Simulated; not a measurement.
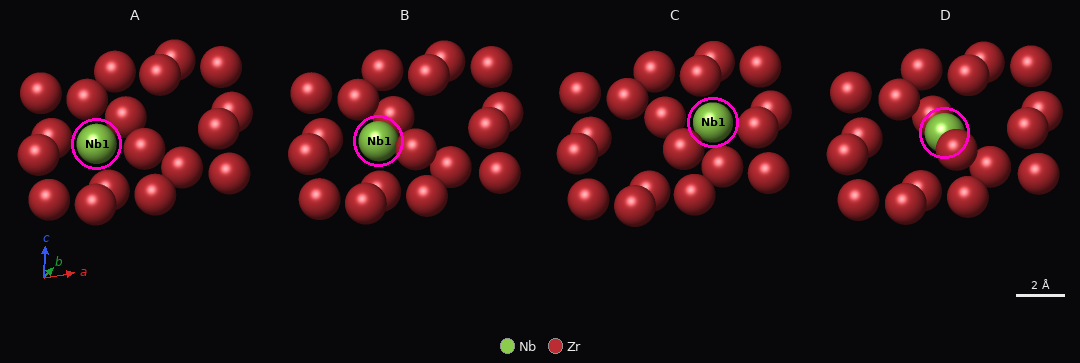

4 geometries from a converged minimum-energy path of a defect cell of composition Zr$_{16}$Nb (17 atoms in the cell), shuffled. Style: spheres-only. Shown: the atoms within 4.7 Å of the middle of the path, slightly off an axis. The moving atom is ringed, with any periodic copies.

Theory: DFT PBE, scalar-relativistic, plane waves, PAW. Run with plane-wave cutoff 420 eV; k-point mesh 3 × 3 × 3; Gaussian smearing 0.1 eV; 5 movable images; climbing image.

Question: Which of them lies highest in energy?

Answer: D. In order along the path, whose images run from 0 to 6: A (image 0, 0.00 eV), B (image 1, +0.36 eV), D (image 3, +0.86 eV), C (image 6, 0.00 eV). The Nb atom travels furthest, 3.31 Å from end to end, roughly along +a, on a straight line. At the highest image its nearest neighbour (Zr) is 2.83 Å away, against 3.11 Å at the start, and the surrounding atoms stand up to 0.16 Å off the mean of their end positions.

Limits of the set-up: the periodic images lie only 7.6 Å apart, so the values are limited by the cell's size.

The PBE path search behind this (17 atoms in its input) took 13 min of wall time on 4 threads of Arm Neoverse V1, with a peak memory of 3.7 GiB. The command was `dft run input.yaml --threads 4 --pin off --max-ram 8192MiB --backend cpu --events-out ev --progress --plain --runs-dir out`. The host was shared, and the program was a development build.
